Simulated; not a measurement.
Input structure:

```
CELL_PARAMETERS angstrom
3.39180 0.00000 0.00000
0.00000 5.87488 0.00000
0.00000 0.00000 9.24735
ATOMIC_POSITIONS crystal
Ge 0.50000 0.66667 0.00000
Ge 0.00000 0.83333 0.00000
Ge 0.50000 0.16667 0.50000
Ge 0.00000 0.33333 0.50000
Ge 0.00000 0.66667 0.50000
Ge 0.50000 0.83333 0.50000
Ge 0.00000 0.16667 0.00000
Ge 0.50000 0.33333 0.00000
```

Question: What does this file describe?

Answer: The element is germanium. Space group: Fmmm (No. 69). Lattice: face-centred orthorhombic. The cell holds eight atoms. Each Ge atom is coordinated by three Ge in a trigonal planar arrangement at 1.96 Å. The contacts within bonding distance build Ge layers parallel to (001).

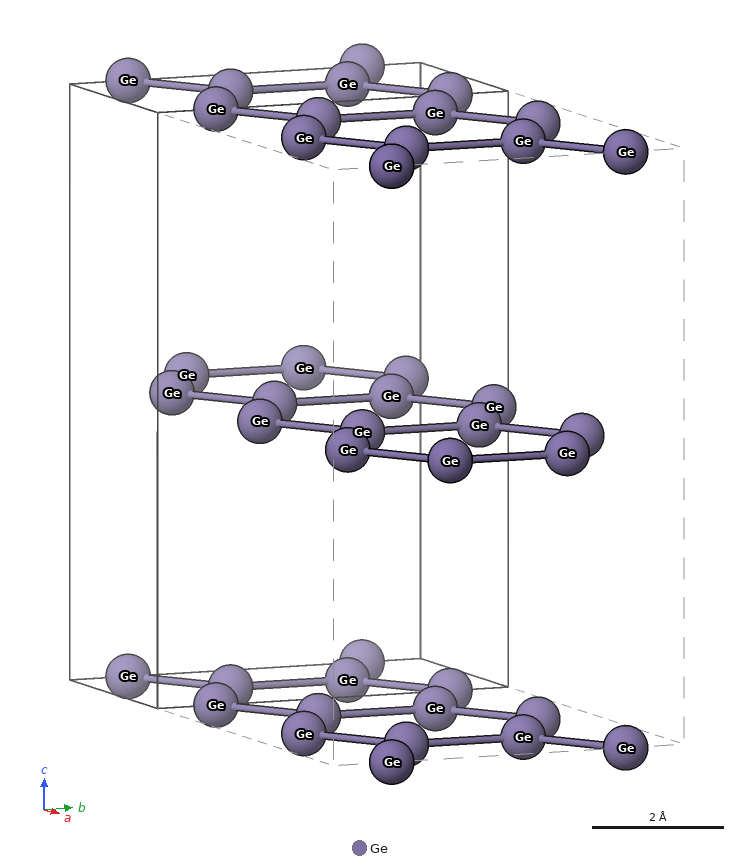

An orthographic ball-and-stick view of the structure, slightly off an axis. The picture spans 3×1×1 cells, one conventional unit cell being drawn with solid lines. Colours: germanium purple.

It goes back to a structure as deposited in the Crystallography Open Database, with elements exchanged, so it need not be a known form of the compound. The cell was then strained or its atoms displaced on purpose. It was run through an electronic-structure code as a DFT input.

At this level of theory the cell isn't at rest (compressed, at 67 GPa), so its distances can differ from those at equilibrium, the more so the softer the solid.

The PBE single point behind this (2 atoms in its input) needed 7.7 s of wall time on one thread (processor not recorded). The program was a development build.
